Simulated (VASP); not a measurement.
**Electronic-structure run, with input and output: SnSe (part 2 of 4)**

Continued. System: SnSe (8 atoms in the cell). Method: Kohn-Sham DFT of a periodic cell, PBE, spin-orbit coupling, VASP PAW PBE potentials, recommended, no spin polarisation (VASP 6.6.1); cutoff 520 eV, 2×6×6 k-mesh, Gaussian smearing of 0.03 eV. The structure derives from an entry of the Crystallography Open Database.

Geometry of the input (Å; fractional positions):
```
11.4865  0.0000  0.0000
0.0000  4.1722  0.0000
0.0000  -0.0000  4.3797
Sn 0.1176  0.2500  0.0932
Sn 0.3824  0.7500  0.5932
Sn 0.6176  0.2500  0.4068
Sn 0.8824  0.7500  0.9068
Se 0.3570  0.2500  0.0220
Se 0.1430  0.7500  0.5220
Se 0.8570  0.2500  0.4780
Se 0.6430  0.7500  0.9780
```

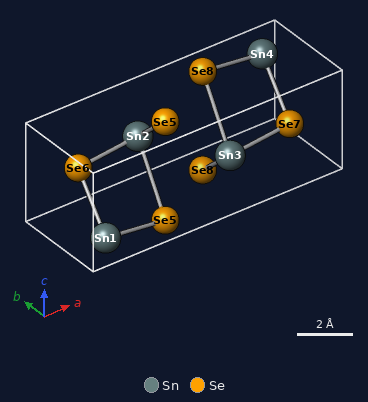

Fig. 1: The structure as given in the input (ball-and-stick view of the cell of the calculation, seen at an oblique angle; atoms are numbered from 1 in the order of the input). An atom can appear more than once, as a periodic image.

### Parts of OUTCAR, continued
```
  direct lattice vectors                    reciprocal lattice vectors
    11.486494809  0.000000000  0.000000000     0.087058760  0.000000000  0.000000000
     0.000000000  4.172213673  0.000000000     0.000000000  0.239680917  0.000000000
     0.000000000  0.000000000  4.379677213     0.000000000  0.000000000  0.228327329

  length of vectors
    11.486494809  4.172213673  4.379677213     0.087058760  0.239680917  0.228327329

  position of ions in fractional coordinates (direct lattice)
     0.117630291  0.250000000  0.093165273
     0.382369709  0.750000000  0.593165273
     0.617630291  0.250000000  0.406834727
     0.882369709  0.750000000  0.906834727
     0.357026277  0.250000000  0.022017569
     0.142973723  0.750000000  0.522017569
     0.857026277  0.250000000  0.477982431
     0.642973723  0.750000000  0.977982431

  ion indices of the primitive-cell ions
   primitive index   ion index
                 1           1
                 2           2
                 3           3
                 4           4
                 5           5
                 6           6
                 7           7
                 8           8

----------------------------------------------------------------------------------------

 KPOINTS: regular mesh

Automatic generation of k-mesh.
 Grid dimensions read from file:
 generate k-points for:    2    6    6

 Generating k-lattice:

  Cartesian coordinates                     Fractional coordinates (reciprocal lattice)
     0.043529380  0.000000000  0.000000000     0.500000000  0.000000000  0.000000000
     0.000000000  0.039946820  0.000000000     0.000000000  0.166666667  0.000000000
     0.000000000  0.000000000  0.038054555     0.000000000  0.000000000  0.166666667

  Length of vectors
     0.043529380  0.039946820  0.038054555

  Shift w.r.t. Gamma in fractional coordinates (k-lattice)
     0.000000000  0.000000000  0.000000000

 Subroutine IBZKPT returns following result:
 ===========================================

 Found     32 irreducible k-points:

 Following reciprocal coordinates:
            Coordinates               Weight
  0.000000  0.000000  0.000000      1.000000
  0.500000  0.000000  0.000000      1.000000
  0.000000  0.166667  0.000000      2.000000
  0.500000  0.166667  0.000000      2.000000
  0.000000  0.333333  0.000000      2.000000
  0.500000  0.333333  0.000000      2.000000
  0.000000  0.500000  0.000000      1.000000
  0.500000  0.500000  0.000000      1.000000
  0.000000  0.000000  0.166667      2.000000
  0.500000  0.000000  0.166667      2.000000
  0.000000  0.166667  0.166667      4.000000
  0.500000  0.166667  0.166667      4.000000
  0.000000  0.333333  0.166667      4.000000
  0.500000  0.333333  0.166667      4.000000
  0.000000  0.500000  0.166667      2.000000
  0.500000  0.500000  0.166667      2.000000
  0.000000  0.000000  0.333333      2.000000
  0.500000  0.000000  0.333333      2.000000
  0.000000  0.166667  0.333333      4.000000
  0.500000  0.166667  0.333333      4.000000
  0.000000  0.333333  0.333333      4.000000
  0.500000  0.333333  0.333333      4.000000
  0.000000  0.500000  0.333333      2.000000
  0.500000  0.500000  0.333333      2.000000
 [... further k-points ...]
   k-points           NKPTS =     32   k-points in BZ     NKDIM =     32   number of bands    NBANDS=     98
   number of dos      NEDOS =    301   number of ions     NIONS =      8
   total plane-waves  NPLWV = 103680
   dimension x,y,z NGX =    90 NGY =   32 NGZ =   36
   dimension x,y,z NGXF=   180 NGYF=   64 NGZF=   72
   ions per type =               4   4
   NGX,Y,Z   is equivalent  to a cutoff of  13.03, 12.75, 13.67 a.u.
   NGXF,Y,Z  is equivalent  to a cutoff of  26.05, 25.50, 27.33 a.u.
 SYSTEM =  SnSe
   PREC   = accura    normal or accurate (medium, high low for compatibility)
   ISTART =      0    job   : 0-new  1-cont  2-samecut
   ICHARG =      2    charge: 1-file 2-atom 10-const
   ISPIN  =      1    spin polarized calculation?
   LNONCOLLINEAR =      T non collinear calculations
   LSORBIT =      T    spin-orbit coupling
   LASPH  =      T    aspherical Exc in radial PAW
   ENCUT  =  520.0 eV  38.22 Ry    6.18 a.u.  21.36  7.76  8.14*2*pi/ulx,y,z
   NELM   =     80;   NELMIN=  2; NELMDL= -5     # of ELM steps
   EDIFF  = 0.1E-06   stopping-criterion for ELM
   LREAL  =      F    real-space projection
   EDIFFG = 0.1E-05   stopping-criterion for IOM
   NSW    =      0    number of steps for IOM
   IBRION =     -1    ionic relax: 0-MD 1-quasi-New 2-CG
   NFREE  =      0    steps in history (QN), initial steepest desc. (CG)
   ISIF   =      2    stress and relaxation
   ISYM   =      2    0-nonsym 1-usesym 2-fastsym
   POTIM  = 0.5000    time-step for ionic-motion
   TEBEG  =    0.0;   TEEND  =   0.0 temperature during run
   PSTRESS=    0.0 pullay stress
   NELECT =      80.0000    total number of electrons
   NUPDOWN=      -1.0000    fix difference up-down
   EMIN   =  10.00;   EMAX   =-10.00  energy-range for DOS
   EFERMI =   0.00;   METHOD = LEGACY
   ISMEAR =     0;   SIGMA  =   0.03  broadening in eV -4-tet -1-fermi 0-gaus
   EFERMI_NEDOS =   21; number of points for ismear=-14 and -15
   IALGO  =     68    algorithm
   IMIX   =      4    mixing-type and parameters
     AMIX     =   0.40;   BMIX     =  1.00
     AMIX_MAG =   1.60;   BMIX_MAG =  1.00
  volume/ion in A,a.u.               =      26.24       177.05
  Fermi-wavevector in a.u.,A,eV,Ry     =   1.186969  2.243046 19.169191  1.408896
  Thomas-Fermi vector in A             =   2.323131
   LORBIT       =     11    0 simple, 1 ext, 2 COOP (PROOUT), +10 PAW based schemes
   GGA     = PE    functional components
   LHFCALC =     F    Hartree Fock is set to
   AEXX    =    0.0000 exact exchange contribution
   IVDW    =     0    specifies the selected vdW correction
   LEPSILON=     F    determine dielectric tensor
   LRPA    =     F    only Hartree local field effects (RPA)
 RMM-DIIS sequential band-by-band and
 Gauss-broadening in eV      SIGMA  =   0.03
  energy-cutoff  :      520.00
  volume of cell :      209.89
 maximum number of plane-waves:     11348
 NGX is ok and might be reduce to    90
   NGX = 43   NGY = 15   NGZ = 17

 number of electron      79.9999989 magnetization      -0.0000000     -0.0000000      0.0000000

 number of electron      79.9999989 magnetization       0.0000000      0.0000000      0.0000000

 number of electron      79.9999989 magnetization      -0.0000000      0.0000000      0.0000000

 Free energy of the ion-electron system (eV)
  ---------------------------------------------------
  ext. energy  EPLUGINS =         0.00000000
  ---------------------------------------------------
  free energy    TOTEN  =       -33.00045685 eV

  energy without entropy =      -33.00045685  energy(sigma->0) =      -33.00045685

 E-fermi :   5.8867     XC(G=0):  -9.7945     alpha+bet :-10.9798

 val. band max:        5.6876716617   @ k =   0.0000   0.0000   0.3333
 cond. band min:       6.1066366716   @ k =   0.0000   0.3333   0.0000
 fundamental gap:      0.4189650099
 Fermi energy:         5.8866741479

 k-point     1 :       0.0000    0.0000    0.0000
  band No.  band energies     occupation
      1     -16.3234      1.00000
      2     -16.3234      1.00000
      3     -16.3211      1.00000
      4     -16.3211      1.00000
      5     -16.3211      1.00000
      6     -16.3211      1.00000
      7     -16.3181      1.00000
      8     -16.3181      1.00000
      9     -16.2985      1.00000
     10     -16.2985      1.00000
     11     -16.2968      1.00000
     12     -16.2968      1.00000
     13     -16.2877      1.00000
     14     -16.2877      1.00000
     15     -16.2850      1.00000
     16     -16.2850      1.00000
     17     -15.2977      1.00000
     18     -15.2977      1.00000
     19     -15.2937      1.00000
     20     -15.2937      1.00000
     21     -15.2923      1.00000
     22     -15.2923      1.00000
     23     -15.2907      1.00000
     24     -15.2907      1.00000
     25     -15.2824      1.00000
     26     -15.2824      1.00000
     27     -15.2779      1.00000
     28     -15.2779      1.00000
     29     -15.2695      1.00000
     30     -15.2695      1.00000
     31     -15.2616      1.00000
     32     -15.2616      1.00000
     33     -15.2534      1.00000
     34     -15.2534      1.00000
     35     -15.2525      1.00000
     36     -15.2525      1.00000
     37     -15.2418      1.00000
     38     -15.2418      1.00000
     39     -15.2351      1.00000
     40     -15.2351      1.00000
     41      -8.1805      1.00000
     42      -8.1805      1.00000
     43      -7.8120      1.00000
     44      -7.8120      1.00000
     45      -7.1611      1.00000
     46      -7.1611      1.00000
     47      -6.6374      1.00000
     48      -6.6374      1.00000
     49      -1.5390      1.00000
     50      -1.5390      1.00000
     51      -0.3604      1.00000
     52      -0.3604      1.00000
     53       0.0109      1.00000
     54       0.0109      1.00000
     55       0.6290      1.00000
     56       0.6290      1.00000
     57       0.8005      1.00000
     58       0.8005      1.00000
     59       2.1483      1.00000
     60       2.1483      1.00000
     61       2.1892      1.00000
     62       2.1892      1.00000
     63       2.4406      1.00000
     64       2.4406      1.00000
     65       2.7760      1.00000
     66       2.7760      1.00000
     67       2.7933      1.00000
     68       2.7933      1.00000
     69       3.2368      1.00000
     70       3.2368      1.00000
     71       3.8092      1.00000
     72       3.8092      1.00000
     73       4.0007      1.00000
     74       4.0007      1.00000
     75       4.3547      1.00000
     76       4.3547      1.00000
     77       4.9517      1.00000
     78       4.9517      1.00000
     79       5.1025      1.00000
     80       5.1025      1.00000
     81       6.1776      0.00000
     82       6.1776      0.00000
     83       8.5790      0.00000
     84       8.5790      0.00000
     85       8.7792      0.00000
     86       8.7792      0.00000
     87       8.8009      0.00000
     88       8.8009      0.00000
     89       8.9561      0.00000
     90       8.9562      0.00000
     91       9.1483      0.00000
     92       9.1483      0.00000

 k-point     2 :       0.5000    0.0000    0.0000
  band No.  band energies     occupation
      1     -16.3228      1.00000
      2     -16.3228      1.00000
      3     -16.3228      1.00000
      4     -16.3228      1.00000
      5     -16.3191      1.00000
      6     -16.3191      1.00000
      7     -16.3191      1.00000
      8     -16.3191      1.00000
      9     -16.2978      1.00000
     10     -16.2978      1.00000
     11     -16.2978      1.00000
     12     -16.2978      1.00000
     13     -16.2862      1.00000
     14     -16.2862      1.00000
     15     -16.2862      1.00000
     16     -16.2862      1.00000
     17     -15.2962      1.00000
     18     -15.2962      1.00000
     19     -15.2962      1.00000
     20     -15.2962      1.00000
     21     -15.2910      1.00000
     22     -15.2910      1.00000
     23     -15.2910      1.00000
     24     -15.2910      1.00000
     25     -15.2805      1.00000
     26     -15.2805      1.00000
     27     -15.2805      1.00000
     28     -15.2805      1.00000
     29     -15.2651      1.00000
     30     -15.2651      1.00000
     31     -15.2651      1.00000
     32     -15.2651      1.00000
     33     -15.2536      1.00000
     34     -15.2536      1.00000
     35     -15.2536      1.00000
     36     -15.2536      1.00000
     37     -15.2378      1.00000
     38     -15.2378      1.00000
     39     -15.2378      1.00000
     40     -15.2378      1.00000
     41      -8.0372      1.00000
     42      -8.0372      1.00000
     43      -8.0372      1.00000
     44      -8.0372      1.00000
     45      -6.8589      1.00000
     46      -6.8589      1.00000
     47      -6.8589      1.00000
     48      -6.8589      1.00000
     49      -1.2117      1.00000
     50      -1.2117      1.00000
     51      -1.2117      1.00000
     52      -1.2117      1.00000
     53       0.5886      1.00000
     54       0.5886      1.00000
     55       0.5886      1.00000
     56       0.5886      1.00000
     57       1.5841      1.00000
     58       1.5841      1.00000
     59       1.5841      1.00000
     60       1.5841      1.00000
     61       2.3788      1.00000
     62       2.3788      1.00000
     63       2.3788      1.00000
     64       2.3788      1.00000
     65       2.7176      1.00000
     66       2.7176      1.00000
     67       2.7176      1.00000
     68       2.7176      1.00000
     69       3.4091      1.00000
     70       3.4091      1.00000
     71       3.4091      1.00000
     72       3.4091      1.00000
     73       3.7823      1.00000
     74       3.7823      1.00000
     75       3.7823      1.00000
     76       3.7823      1.00000
     77       5.0795      1.00000
     78       5.0795      1.00000
     79       5.0795      1.00000
     80       5.0795      1.00000
     81       8.1698      0.00000
     82       8.1698      0.00000
     83       8.1698      0.00000
     84       8.1698      0.00000
     85       8.4074      0.00000
     86       8.4074      0.00000
     87       8.4074      0.00000
     88       8.4074      0.00000
     89       9.3510      0.00000
     90       9.3510      0.00000
     91       9.3514      0.00000
     92       9.3517      0.00000

 k-point     3 :       0.0000    0.1667    0.0000
  band No.  band energies     occupation
      1     -16.3232      1.00000
      2     -16.3232      1.00000
      3     -16.3218      1.00000
      4     -16.3218      1.00000
      5     -16.3200      1.00000
      6     -16.3200      1.00000
      7     -16.3177      1.00000
      8     -16.3177      1.00000
      9     -16.2977      1.00000
     10     -16.2977      1.00000
     11     -16.2957      1.00000
     12     -16.2957      1.00000
     13     -16.2876      1.00000
     14     -16.2876      1.00000
     15     -16.2855      1.00000
     16     -16.2855      1.00000
     17     -15.2973      1.00000
     18     -15.2973      1.00000
     19     -15.2937      1.00000
     20     -15.2937      1.00000
     21     -15.2908      1.00000
     22     -15.2908      1.00000
     23     -15.2888      1.00000
     24     -15.2888      1.00000
     25     -15.2832      1.00000
     26     -15.2832      1.00000
     27     -15.2777      1.00000
     28     -15.2777      1.00000
     29     -15.2674      1.00000
     30     -15.2674      1.00000
     31     -15.2645      1.00000
     32     -15.2645      1.00000
     33     -15.2535      1.00000
     34     -15.2535      1.00000
     35     -15.2503      1.00000
     36     -15.2503      1.00000
     37     -15.2409      1.00000
     38     -15.2409      1.00000
     39     -15.2371      1.00000
     40     -15.2371      1.00000
     41      -8.0316      1.00000
     42      -8.0316      1.00000
     43      -7.6873      1.00000
     44      -7.6873      1.00000
     45      -7.0910      1.00000
     46      -7.0910      1.00000
     47      -6.6412      1.00000
     48      -6.6412      1.00000
     49      -1.7699      1.00000
     50      -1.7699      1.00000
     51      -0.8267      1.00000
     52      -0.8267      1.00000
     53      -0.1485      1.00000
     54      -0.1485      1.00000
     55      -0.1411      1.00000
     56      -0.1411      1.00000
     57       0.7714      1.00000
     58       0.7714      1.00000
     59       2.1854      1.00000
     60       2.1854      1.00000
     61       2.4940      1.00000
     62       2.4940      1.00000
     63       2.7090      1.00000
     64       2.7090      1.00000
     65       2.8107      1.00000
     66       2.8107      1.00000
     67       2.9703      1.00000
     68       2.9703      1.00000
     69       3.5714      1.00000
     70       3.5714      1.00000
     71       3.8879      1.00000
     72       3.8879      1.00000
     73       4.0815      1.00000
     74       4.0815      1.00000
     75       4.8068      1.00000
     76       4.8068      1.00000
     77       4.9581      1.00000
     78       4.9581      1.00000
     79       5.0033      1.00000
     80       5.0033      1.00000
     81       6.3961      0.00000
     82       6.3961      0.00000
     83       7.5298      0.00000
     84       7.5298      0.00000
     85       8.4719      0.00000
     86       8.4719      0.00000
     87       8.6488      0.00000
     88       8.6489      0.00000
     89       8.8256      0.00000
     90       8.8256      0.00000
     91       9.1368      0.00000
     92       9.1370      0.00000

 k-point     4 :       0.5000    0.1667    0.0000
  band No.  band energies     occupation
      1     -16.3234      1.00000
      2     -16.3234      1.00000
      3     -16.3218      1.00000
      4     -16.3218      1.00000
      5     -16.3196      1.00000
      6     -16.3196      1.00000
      7     -16.3180      1.00000
      8     -16.3180      1.00000
      9     -16.2977      1.00000
     10     -16.2977      1.00000
     11     -16.2957      1.00000
     12     -16.2957      1.00000
     13     -16.2872      1.00000
     14     -16.2872      1.00000
     15     -16.2859      1.00000
     16     -16.2859      1.00000
     17     -15.2967      1.00000
     18     -15.2967      1.00000
     19     -15.2946      1.00000
     20     -15.2946      1.00000
     21     -15.2907      1.00000
     22     -15.2907      1.00000
     23     -15.2889      1.00000
     24     -15.2889      1.00000
     25     -15.2831      1.00000
     26     -15.2831      1.00000
     27     -15.2777      1.00000
     28     -15.2777      1.00000
     29     -15.2660      1.00000
     30     -15.2660      1.00000
     31     -15.2658      1.00000
     32     -15.2658      1.00000
     33     -15.2530      1.00000
     34     -15.2530      1.00000
     35     -15.2513      1.00000
     36     -15.2513      1.00000
     37     -15.2389      1.00000
     38     -15.2389      1.00000
     39     -15.2387      1.00000
     40     -15.2387      1.00000
     41      -7.8973      1.00000
     42      -7.8973      1.00000
     43      -7.8963      1.00000
     44      -7.8963      1.00000
     45      -6.8296      1.00000
     46      -6.8296      1.00000
     47      -6.8267      1.00000
     48      -6.8267      1.00000
     49      -1.4682      1.00000
     50      -1.4682      1.00000
     51      -1.4580      1.00000
     52      -1.4580      1.00000
     53      -0.0446      1.00000
     54      -0.0446      1.00000
     55      -0.0427      1.00000
     56      -0.0427      1.00000
     57       1.6648      1.00000
     58       1.6648      1.00000
     59       1.7189      1.00000
     60       1.7189      1.00000
     61       2.3198      1.00000
     62       2.3198      1.00000
     63       2.5283      1.00000
     64       2.5283      1.00000
     65       3.0004      1.00000
     66       3.0004      1.00000
     67       3.1556      1.00000
     68       3.1556      1.00000
     69       3.5479      1.00000
     70       3.5479      1.00000
```

Run time: the PBE band structure with spin-orbit coupling behind this (8 atoms in its input) took 77 min of wall time on 2 MPI ranks of Intel Xeon 6975P-C (Granite Rapids). Command: `mpirun -np 2 vasp_ncl > vasp.out`. The host was shared with other jobs, which can slow a run.
